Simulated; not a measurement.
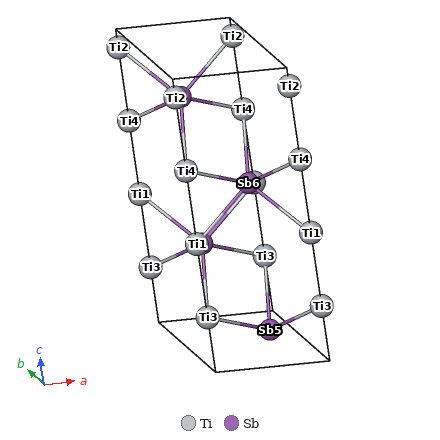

The system is TiSb (P6_3/mmc, No. 194; 8 atoms in the cell); the picture shows the reference structure. 
- Gamma surface: rigid slide across a plane, one fault a cell; the plane is (0 0 1) of the conventional cell, and the faces at the cut hold Ti and Sb.
- Places are given modulo a cell vector. The map is drawn in real space over the plane of the slide.
- Nothing is relaxed (rigid halves, spacing across the cut fixed).
- The scan uses a 9 × 9 grid; 17 points were computed and 57 follow by symmetry. At 7 points there is no value (left out of the scan, as a rule where atoms come close).
- Energies: J/m², counted from the lowest grid point.
- Theory: DFT PBEsol, scalar-relativistic, plane waves, PAW. Settings: cutoff 520 eV, k-mesh 11×11×3 in the order of the run's cell vectors, gaussian smearing 0.15 eV, no spin polarisation.

Its coordinates:

```xyz
8
Lattice="-3.9866 0.0000 0.0000 1.9933 -3.4525 0.0000 0.0000 0.0000 12.3821" Properties=species:S:1:pos:R:3 pbc="T T T"
Ti    0.0000    0.0000    5.4172
Ti    0.0000    0.0000   11.6082
Ti    0.0000    0.0000    2.3216
Ti    0.0000    0.0000    8.5127
Sb   -1.9933   -1.1508    0.7739
Sb   -1.9933   -1.1508    6.9649
Sb    0.0000   -2.3017    3.8694
Sb    0.0000   -2.3017   10.0605
```

The input of one point:

```yaml
crystal:
  lattice:
    - [-3.9865874378, 0.0, 0.0]
    - [1.9932937189, -3.4524859955, 0.0]
    - [0.0, 0.0, 12.3821221311]
  atoms:
    - { symbol: Ti, position: [0.0, 0.0, 0.5] }
    - { symbol: Ti, position: [0.0, 0.0, 0.0] }
    - { symbol: Ti, position: [0.0, 0.0, 0.25] }
    - { symbol: Ti, position: [0.0, 0.0, 0.75] }
    - { symbol: Sb, position: [0.6666666667, 0.3333333333, 0.125] }
    - { symbol: Sb, position: [0.6666666667, 0.3333333333, 0.625] }
    - { symbol: Sb, position: [0.3333333333, 0.6666666667, 0.375] }
    - { symbol: Sb, position: [0.3333333333, 0.6666666667, 0.875] }
basis:
  ecutwfc: 520.0
kpoints:
  mp_grid: { grid: [11, 11, 3] }
hamiltonian:
  xc: pbesol
scf:
  occupations: { method: gaussian, width: 0.15 }
output:
  forces: true
  stress: true
  eigenvalues: true
  write_density: true
  write_potential: true
  elf: true
  volumetric_format: npy
```

Range: slide along a1 from 0.000 to 0.889; slide along a2 from 0.000 to 0.889.

What will the energy surface look like?

The lowest grid point is at (0/9, 0/9) of the cell vectors. There is a further well near (6/9, 3/9) of the cell vectors (0.7 J/m² above the lowest at that grid point). These are metastable stacking faults of the rigid slide. The highest grid point, (1/9, 5/9) of the cell vectors, lies 14.7 J/m² above the lowest. On the interpolated surface the easiest way out of the lowest well to the well at (6/9, 3/9) of the cell vectors passes a barrier of about 1.4 J/m².

```csv
"slide along a2 ↓, slide along a1 →",0/9,1/9,2/9,3/9,4/9,5/9,6/9,7/9,8/9
8/9,0.6,2.6,6.8,12.1,14.7,12.1,6.8,2.6,0.6
7/9,2.3,6.8,14.6,–,–,14.6,6.8,2.3,1.0
6/9,4.8,12.1,–,–,–,12.1,4.8,1.7,1.7
5/9,7.0,14.7,–,–,14.7,7.0,2.5,1.3,2.5
4/9,7.0,12.1,14.6,12.1,7.0,2.9,1.1,1.1,2.9
3/9,4.8,6.8,6.8,4.8,2.5,1.1,0.7,1.1,2.5
2/9,2.3,2.6,2.3,1.7,1.3,1.1,1.1,1.3,1.7
1/9,0.6,0.6,1.0,1.7,2.5,2.9,2.5,1.7,1.0
0/9,0.0,0.6,2.3,4.8,7.0,7.0,4.8,2.3,0.6
```

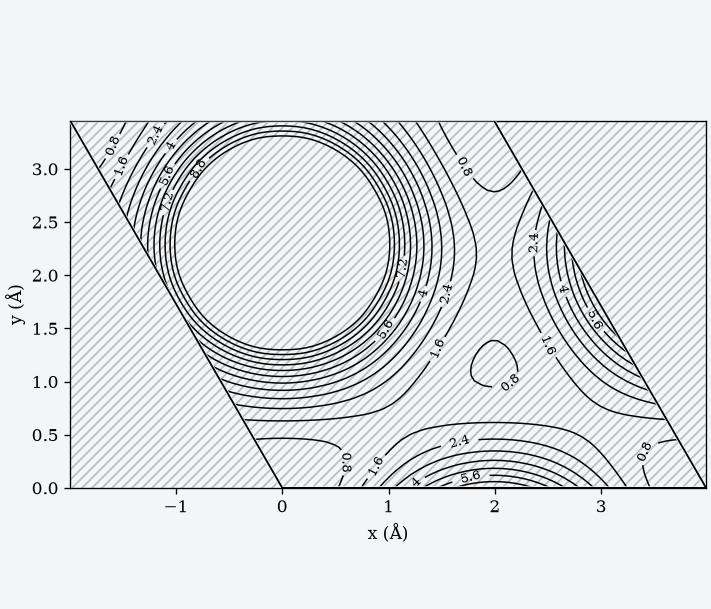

The picture shows contour lines labelled in J/m² (none above 9.6), the outline of one cell of the plane, hatched blanks where no value was computed. Between grid points the surface is interpolated.

Each point was launched as `dft run input.yaml --threads 4 --pin off --max-ram 8192MiB --backend cpu --events-out ev --progress --plain --runs-dir out`. Time for the 17 points that were run: 17 min on 4 threads of Arm Neoverse V1, with other jobs on the host.
